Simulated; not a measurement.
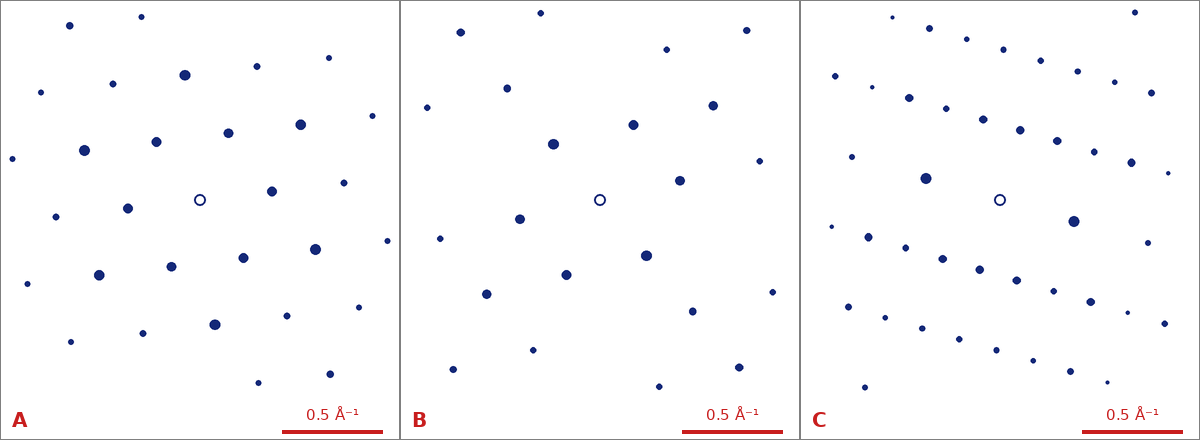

The patterns are kinematic simulations for 300 kV electrons (no multiple scattering; isotropic B = 0.5 Å²).

All three come from GaN, space group P6_3mc (No. 186), a = 3.18 Å, c = 5.19 Å (hexagonal axes). Structure: the geometry relaxed with DFT PBEsol, scalar-relativistic, plane waves, PAW.

Assign the zone axes [001], [100], [101] to A, B and C.

A is [001]: hexagonal net of 1 -1 0 at d = 2.76 Å and 1 0 0 at d = 2.76 Å, at 60.0°. B is [101]: centred rectangular net of 0 1 0 at d = 2.76 Å and 1 0 -1 at d = 2.43 Å, at 63.8°. C is [100]: rectangular net of 0 0 1 (itself extinct) at d = 5.19 Å and 0 1 0 at d = 2.76 Å, at 90.0°.

Time and hardware: the PBEsol cell relaxation behind this took 39 s (wall time) on 4 threads of Intel Xeon at 2.5 GHz (Skylake/Cascade Lake). Shared host; development build.
